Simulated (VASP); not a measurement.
# SbAs: 7 runs along one coordinate

System: SbAs (R3m, 2 atoms in the cell).
Method: Kohn-Sham DFT of a periodic cell, PBE, VASP PAW PBE potentials, recommended, no spin polarisation (VASP 6.6.1).

The 7 runs differ only in the geometry, by an even scaling of the cell at fixed fractional positions. The structure derives from a Materials Project entry.

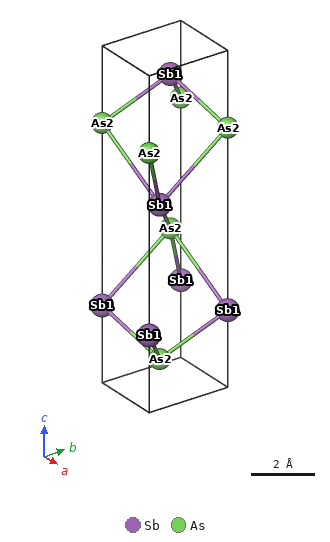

Figure 1. The structure of run 4 (ball-and-stick view of the cell 3 times as large as that of the calculation, set on its symmetry axes, seen slightly off an axis; atoms are numbered from 1 in the order of the input).

### INCAR of run 4
```
SYSTEM = SbAs
PREC = Accurate ; ENCUT = 520
EDIFF = 1E-7 ; ISMEAR = -1
SIGMA = 0.05 ; LREAL = .FALSE.
LASPH = .TRUE. ; NELM = 100
ALGO = Normal ; ISIF = 2
LWAVE = .FALSE. ; LCHARG = .FALSE.
GGA = PE ; NBANDS = 12
```

### KPOINTS of run 4
```
Automatic mesh
0
G
  8 8 8
  0 0 0
```

### POSCAR of run 4
```
SbAs
1.0
    2.0327141219      1.1735880455      3.7165943000
   -2.0327141219      1.1735880455      3.7165943000
    0.0000000000     -2.3471760909      3.7165943000
Sb As
1 1
Direct
    0.7709015900      0.7709015900      0.7709015900
    0.2291004100      0.2291004100      0.2291004100
```

Command:
```bash
cat potpaw_PBE.64/Sb/POTCAR potpaw_PBE.64/As/POTCAR > POTCAR
mpirun -np 1 vasp_std > vasp.out
```

Lattice vectors (Å) and fractional positions of run 4:
```
   2.032714    1.173588    3.716594
  -2.032714    1.173588    3.716594
   0.000000   -2.347176    3.716594
Sb  0.770902  0.770902  0.770902
As  0.229100  0.229100  0.229100
```

Run 2 has the same physical settings and fractional positions; its lattice vectors (Å) are:
```
   2.005242    1.157727    3.666364
  -2.005242    1.157727    3.666364
   0.000000   -2.315454    3.666364
```

### Results, with one run withheld

```tsv
run	volume per atom (Å³)	free energy per atom, from the lowest run given (meV)	pressure (GPa)
1	25.003	35.94	5.79
2	25.535	?	?
3	26.067	8.42	2.61
4	26.599	2.06	1.25
5	27.131	0.00	0.02
6	27.663	1.80	−1.08
7	28.194	7.07	−2.07
```

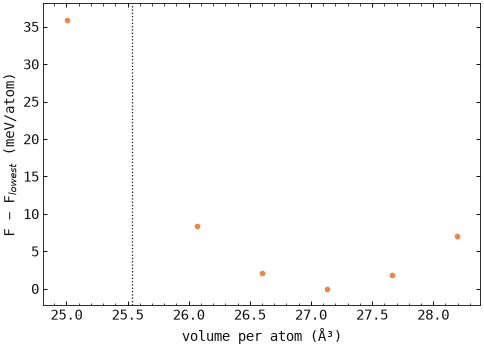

Figure 2. Free energy per atom of the runs given; the dotted line marks run 2.

What should run 2 give?

A cubic polynomial in V^(−2/3) (the Birch–Murnaghan form), fitted to the 6 runs given, misses them by under 0.01 meV per atom. With x = V^(−2/3) − 0.11183 Å⁻², it reads F = 1.1165 + 2032.2 x + 9.2458e+05 x² + 1.2351e+06 x³ (meV per atom). At run 2 it gives 19.53 meV per atom, and the run itself gives 19.54. The slope of the fit gives a pressure −dF/dV of 4.12 GPa there, and the run prints 4.12 GPa. The fit has its minimum at 27.140 Å³ per atom, where V d²F/dV² gives 59.2 GPa. Cell shape and fractional positions are held, so this is the stiffness under even scaling; the relaxed bulk modulus wasn't computed.

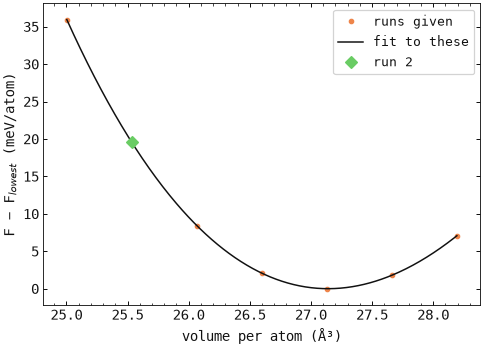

Figure 3. The fit and the withheld run.

### OSZICAR and lines of OUTCAR (run 2)
```
N       E                     dE             d eps       ncg     rms          rms(c)
DAV:   1     0.336983265822E+02    0.33698E+02   -0.38370E+03  1560   0.677E+02
DAV:   2    -0.689044781518E+01   -0.40589E+02   -0.39253E+02  2164   0.110E+02
DAV:   3    -0.885403467728E+01   -0.19636E+01   -0.19534E+01  1912   0.265E+01
DAV:   4    -0.886889831987E+01   -0.14864E-01   -0.14862E-01  1788   0.275E+00
DAV:   5    -0.886903315084E+01   -0.13483E-03   -0.13483E-03  1940   0.280E-01    0.330E+00
DAV:   6    -0.880452600663E+01    0.64507E-01   -0.22901E-01  1692   0.158E+00    0.202E+00
DAV:   7    -0.880163089670E+01    0.28951E-02   -0.36309E-02  1900   0.884E-01    0.698E-01
DAV:   8    -0.880125164372E+01    0.37925E-03   -0.43416E-03  1696   0.311E-01    0.859E-02
DAV:   9    -0.880134012871E+01   -0.88485E-04   -0.58464E-04  1940   0.134E-01    0.522E-02
DAV:  10    -0.880134818175E+01   -0.80530E-05   -0.35007E-05  1852   0.353E-02    0.246E-02
DAV:  11    -0.880135182409E+01   -0.36423E-05   -0.22968E-05  1804   0.214E-02    0.429E-03
DAV:  12    -0.880135195233E+01   -0.12824E-06   -0.14382E-06  1908   0.717E-03    0.317E-03
DAV:  13    -0.880135194884E+01    0.34868E-08   -0.99783E-08  1468   0.178E-03
   1 F= -.88013519E+01 E0= -.88002927E+01  d E =-.211852E-02
[... from OUTCAR:]
  free energy    TOTEN  =        -8.80135195 eV
  energy without entropy =       -8.79923343  energy(sigma->0) =       -8.80029269
 E-fermi :   6.8145     XC(G=0):  -9.7677     alpha+bet :-11.3291
  free  energy   TOTEN  =        -8.8013519488 eV
  energy  without entropy=       -8.7992334277  energy(sigma->0) =       -8.80029269
```

Wall-clock times with 2 atoms in the input: PBE single point, 31 s; PBE equation of state (6 runs), 25 to 44 s each. They ran on one MPI rank of Intel Xeon Platinum 8488C (Sapphire Rapids). The times give a sense of scale, and aren't a controlled comparison. The hosts were shared with other jobs, which can slow a run.
